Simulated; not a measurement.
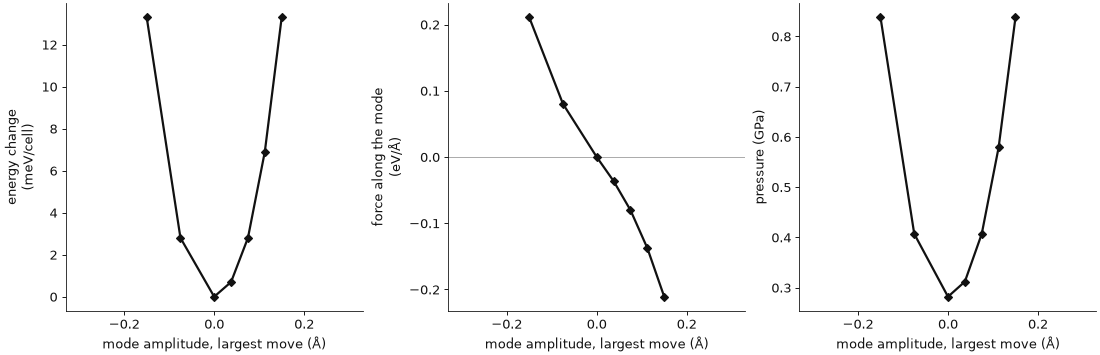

Plotted: energy change, force along the mode and pressure against mode amplitude for Cu, space group I4/mmm (No. 139).

The given structure:
```yaml
crystal:
  lattice:
    - [1.44279, -1.44279, -1.37608]
    - [1.44279, 1.44279, -1.37608]
    - [2.88559, 0.00000, 2.75216]
  atoms:
    - { symbol: Cu, position: [0.00000, 0.00000, 0.00000] }
    - { symbol: Cu, position: [0.50000, 0.50000, 0.50000] }
```

Displacement pattern for amplitude 1 (x, y, z for each atom, in the order of the cell):
```csv
atom,x,y,z
Cu1,0.73,0.00,-0.69
Cu2,-0.73,0.00,0.69
```

Calculation: a normal mode of the cell frozen into a crystal at growing amplitude, by plane-wave density functional theory with PAW datasets, free energies less that of the undisturbed cell, pressure positive in compression; scalar-relativistic. Level: r2SCAN, no spin polarisation.

| setting | value |
| --- | --- |
| wave cutoff | 500 eV |
| k mesh | 20×20×12 |
| occupations | Gaussian |
| smearing width | 0.15 eV |
| k shift | (0, 0, 0) (mesh steps) |
| start | as given |

The points at mode amplitude −0.225, −0.075, 0.15 and 0.3 follow from computed ones by symmetry.

The points at mode amplitude −0.3000 Å, −0.2250 Å, 0.1875 Å, 0.2250 Å, 0.2625 Å and 0.3000 Å are left out of the plot. What values does the calculation give there?

| mode amplitude, largest move (Å) | energy change (meV/cell) | force along the mode (eV/Å) | pressure (GPa) |
| --- | --- | --- | --- |
| −0.3000 | 88.6 | 0.92 | 2.943 |
| −0.2250 | 37.7 | 0.47 | 1.618 |
| 0.1875 | 23.1 | −0.32 | 1.178 |
| 0.2250 | 37.7 | −0.47 | 1.618 |
| 0.2625 | 59.0 | −0.67 | 2.199 |
| 0.3000 | 88.6 | −0.92 | 2.943 |

Note: reference crystal is not relaxed.

Run times: 9 of the runs behind this (r2SCAN single point; inputs of 2 atoms) needed 69 to 98 s of wall time each (median 79 s), on 2 threads of Intel Xeon at 2.5 GHz (Skylake/Cascade Lake). Launch command: `dft run input.yaml --threads 2 --pin off --max-ram 5120MiB --backend cpu --events-out ev --progress --plain --runs-dir out`. The hosts were shared, and the program was a development build.
